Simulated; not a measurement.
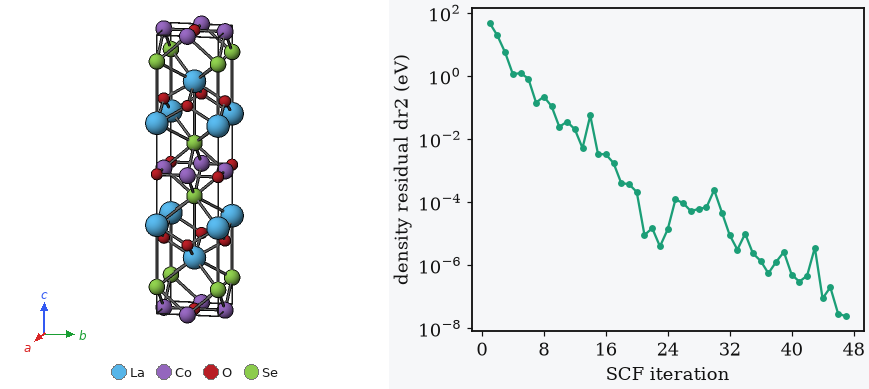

Beside the plot: the structure in its conventional cell.

Plot: SCF iterations of a calculation: density residual dr2. La2Co2Se2O3 (I4/mmm, 9 atoms in the cell); the program, DFT, PBE+U, PAW, plane waves, scalar-relativistic; cutoff 420 eV, 3×3×3 k-mesh, Gaussian smearing of 0.03 eV, non-collinear spins, U = 3.32 eV on Co d. Setting under test: moments in random directions, preconditioner ldos.

It converged, after 47 iterations. The residual falls unevenly and jumps up by a factor of two or more 9 times on the way down. The program keeps the magnetisation out of the quasi-Newton mixer until iteration 12 and then restarts the mixer with it. The residual starts near 50 and ends near 2 × 10⁻⁸ eV.

Time and hardware: the run behind this (9 atoms in its input) needed 2 min of wall time on 4 threads of Arm Neoverse V1, with a peak memory of 1.5 GiB. The host was shared, so the time is rough. The program was a development build.
